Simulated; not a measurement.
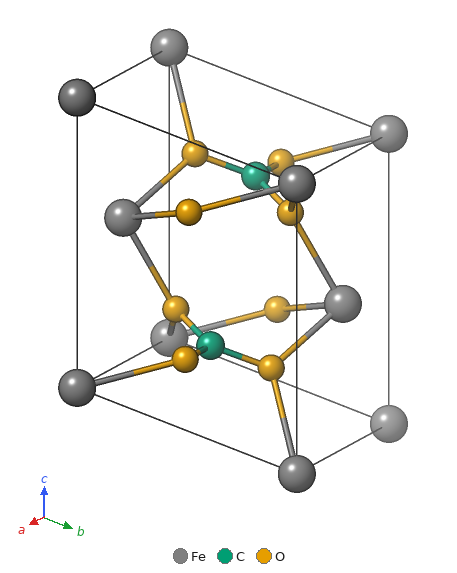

Crystal structure, ball-and-stick style, seen slightly off an axis. The wireframe shows the cell (the run's own, in a reduced setting).

```cif
data_structure
_symmetry_space_group_name_H-M 'P 1'
_symmetry_Int_Tables_number 1
_cell_length_a 4.6666
_cell_length_b 4.7441
_cell_length_c 5.8101
_cell_angle_alpha 113.566
_cell_angle_beta 90.000
_cell_angle_gamma 119.460
_cell_volume 99.49
loop_
_atom_site_label
_atom_site_type_symbol
_atom_site_fract_x
_atom_site_fract_y
_atom_site_fract_z
_atom_site_occupancy
Fe1 Fe 0.99954 0.00024 0.99942 1
Fe2 Fe 0.49952 0.00024 0.49942 1
C1 C 0.74405 0.50026 0.24945 1
C2 C 0.25503 0.50027 0.74943 1
O1 O 0.46608 0.22551 0.24544 1
O2 O 0.74083 0.77501 0.25344 1
O3 O 0.01949 0.50024 0.24943 1
O4 O 0.53300 0.77501 0.75343 1
O5 O 0.25826 0.22552 0.74544 1
O6 O 0.97959 0.50028 0.74942 1
```

Calculation details: DFT, PAW plane waves, PBE; a basis cut at 420 eV, k-points about 0.33 Å⁻¹ apart, Fermi-Dirac smearing of 0.011 eV, collinear spins.

### What does the calculation find for the magnetism?

In the lowest state found: antiferromagnetic (within this cell). Site moments: 1 Fe +3.3 μB and 1 Fe −3.3 μB. The net spin moment of the whole cell is 0.0 μB.

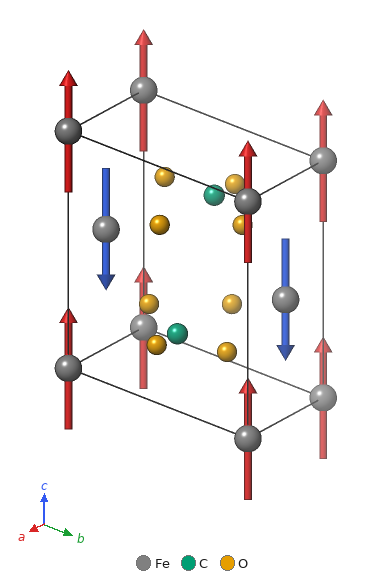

Arrows are the site magnetic moments above 0.25 μB (those induced on non-metal atoms are left out); longer means larger, and red and blue are up and down (without spin-orbit coupling the axis itself is arbitrary).

The structure was taken from a structure as deposited in the Crystallography Open Database, scaled to 104.8 % of the listed volume. The geometry is the end of a relaxation with DFT, PAW plane waves, PBE.

The run behind this (10 atoms in its input) took 14 min (wall time) on 2 threads of Intel Xeon Platinum 8488C (Sapphire Rapids), with a peak memory of 0.88 GiB. Launch command: `dft run input.yaml --threads 2 --pin off --max-ram 4096MiB --backend cpu --events-out ev --progress --plain --runs-dir out`. The host was shared, so the time is rough. The program was a development build.
